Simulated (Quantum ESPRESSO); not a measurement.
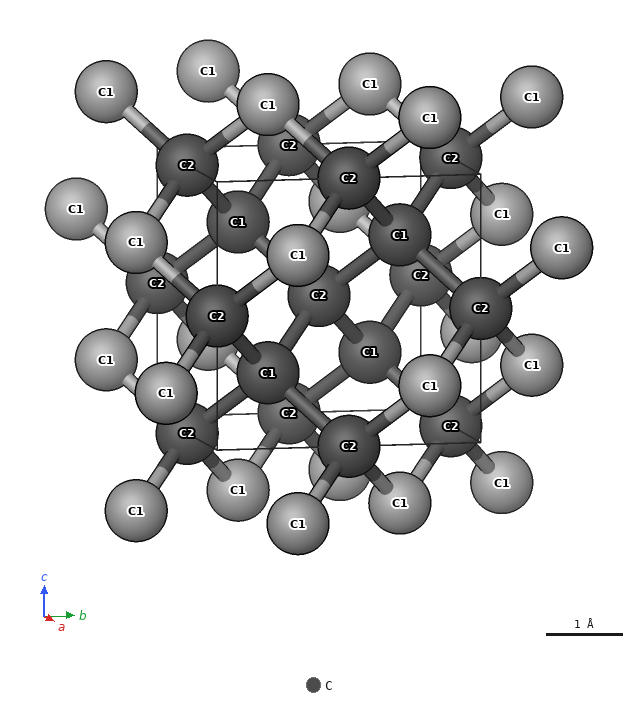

**Figure 1.** The structure as given in the input (ball-and-stick view of the cell 4 times as large as that of the calculation, set on its symmetry axes, seen slightly off an axis; neighbours outside the cell are drawn fainter; atoms are numbered from 1 in the order of the input). An atom can appear more than once, as a periodic image. Near neighbours in the periodic cell (some may lie outside the picture): C has 4 C at 1.54 Å.

**Relaxation of cell and atoms, with input and output: C**

System: C (Fd-3m, 2 atoms in the cell).
Method: Kohn-Sham DFT of a periodic cell, LDA, JTH 2.0 LDA, no spin polarisation (Quantum ESPRESSO 7.5).

The structure derives from an entry of the Crystallography Open Database.

## Output
```
Step          Energy          fmax
BFGS:    0     -484.961477        0.487410
BFGS:    1     -484.970194        0.326152
BFGS:    2     -484.976894        0.007644
converged True
cell (A) [ 2.49567  2.49567  2.49567 60.      60.      60.     ]
energy -484.97689415 eV
forces (eV/A)
[[ 0.e+00  0.e+00 -3.e-06]
 [ 0.e+00  0.e+00  3.e-06]]
stress (eV/A^3, Voigt)
[-0.00139101 -0.00139101 -0.00139101 -0.          0.          0.        ]
Fermi level 14.4164 eV
```

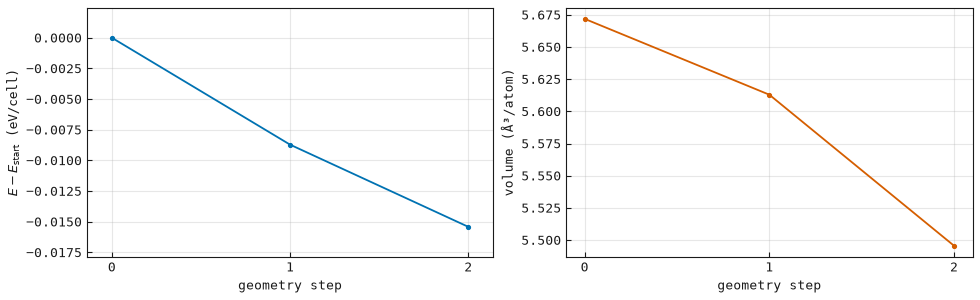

**Figure 2.** Progress of the relaxation, step by step (steps are counted from 0).

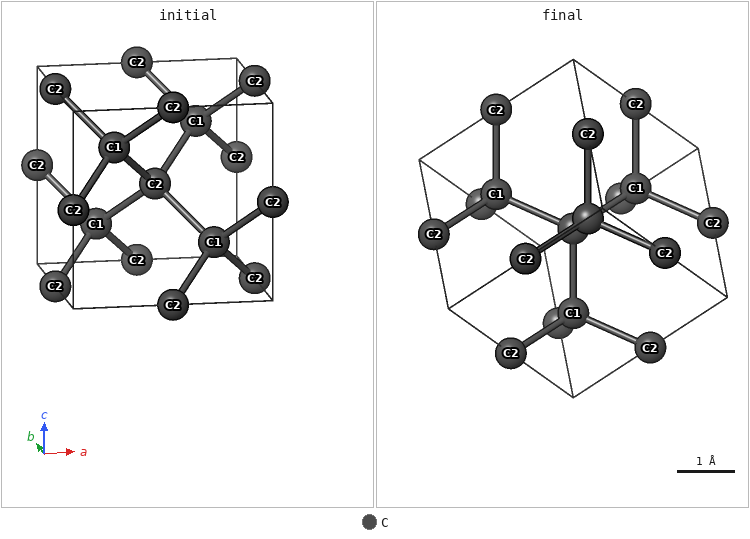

**Figure 3.** Before (left) and after (right) the relaxation, at one scale (ball-and-stick view of the cell 4 times as large as that of the calculation, set on its symmetry axes, seen slightly off an axis). The atoms keep their places relative to the cell (all moves are under 0.005 Å). The volume changes by −3.1 %, with a = b = c 3.567 → 3.529 Å (−1.0 %). Among the contacts that change: C1–C2 1.544 → 1.528 Å. The space group stays Fd-3m (No. 227). After 2 geometry steps the energy has fallen by 15.4 meV per cell of the calculation. (Atoms are counted from 1 in the order of the input.)

The run was set up as follows.

## The input
```python
import numpy as np
from ase.calculators.espresso import Espresso, EspressoProfile
from ase.io import read

atoms = read('C.cif')

input_data = {
    'control': {'calculation': 'scf', 'prefix': 'pwscf', 'outdir': './tmp', 'tprnfor': True, 'tstress': True, 'disk_io': 'low'},
    'system': {'ecutwfc': 36.0, 'ecutrho': 216.0, 'nbnd': 9, 'occupations': 'smearing', 'smearing': 'mp', 'degauss': 0.00999582},
    'electrons': {'conv_thr': 4e-10, 'electron_maxstep': 120, 'mixing_beta': 0.5},
}
pseudopotentials = {'C': 'C.LDA_PW-JTH.UPF'}
profile = EspressoProfile(command='pw.x', pseudo_dir='pseudo')
dft = Espresso(profile=profile, input_data=input_data, pseudopotentials=pseudopotentials, kpts=(13, 13, 13), koffset=(0, 0, 0))
atoms.calc = dft

from ase.optimize import BFGS
from ase.filters import FrechetCellFilter
done = BFGS(FrechetCellFilter(atoms), trajectory='opt.traj').run(fmax=0.02, steps=30)
print('converged', done)
print('cell (A)', np.round(atoms.cell.cellpar(), 5))
print(f'energy {atoms.get_potential_energy():.8f} eV')
print('forces (eV/A)')
print(np.round(atoms.get_forces(), 6))
print('stress (eV/A^3, Voigt)')
print(np.round(atoms.get_stress(), 8))
print(f'Fermi level {dft.get_fermi_level():.4f} eV')
```

## File C.cif
```
data_C
_cell_length_a 2.52206604
_cell_length_b 2.52206604
_cell_length_c 2.52206604
_cell_angle_alpha 60.00000000
_cell_angle_beta 60.00000000
_cell_angle_gamma 60.00000000
_space_group_name_H-M_alt 'P1'
_space_group_name_Hall 'P 1'
_space_group_IT_number 1
loop_
_space_group_symop_operation_xyz
'x,y,z'
loop_
_atom_site_label
_atom_site_type_symbol
_atom_site_symmetry_multiplicity
_atom_site_Wyckoff_symbol
_atom_site_fract_x
_atom_site_fract_y
_atom_site_fract_z
_atom_site_occupancy
C1 C 1 a 0.7500000000 0.7500000000 0.7500000000 1
C2 C 1 a 0.5000000000 0.5000000000 0.5000000000 1
```

Command:
```bash
OMP_NUM_THREADS=1 python run.py
```

## Summary

```tsv
quantity	value
outcome	converged
space group (tolerance 0.01 Å)	Fd-3m (227)
electrons treated	8
free energy	−484.9769 eV
Fermi energy	14.416 eV
gap on the k-point mesh	4.18 eV
pressure	0.22 GPa
final volume	10.99 Å³
largest force (length of the vector) at the end	under 0.001 eV/Å
final cell	a = 2.496 Å, b = 2.496 Å, c = 2.496 Å, α = 60.00°, β = 60.00°, γ = 60.00°
hardware	1 thread of Intel Xeon @ 2.80GHz (Skylake/Cascade Lake), 24 GiB of memory available, shared host
wall time	13 s
peak memory	0.09 GiB
```

Further notes kept with the run: SCF correction compared to forces is large.
